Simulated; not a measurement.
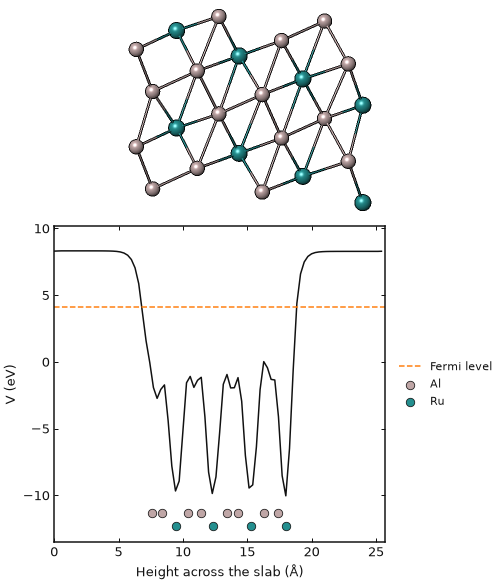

Plane-averaged electrostatic potential energy of an electron across the slab; circles at the bottom mark the heights of the atoms (positions after relaxation). The structure is drawn too.

Calculation on a (101) slab cut from Al2Ru (I4/mmm), ended by Ru above and Al below, 12 atoms in the cell.

Level of theory: DFT PBEsol, scalar-relativistic, plane waves, PAW, no spin polarisation, 12×8×1 k mesh, 420 eV cutoff.

What is the work function?

Answer. The work function is 4.16 eV on the top face and 4.20 eV on the bottom face. The two vacuum levels nearly agree, so the slab has next to no dipole along its normal.

How thick are slab and vacuum?

Answer. The outermost atoms are 10.4 Å apart, which leaves 15.3 Å of vacuum in a cell 25.7 Å high.

Time and hardware: the PBEsol relaxation behind this (12 atoms in its input) took 12 min (wall time) on one thread of virtual AMD Turin (Zen 5), with a peak memory of 1 GiB. The host was shared, so the time is rough. The program was a development build.
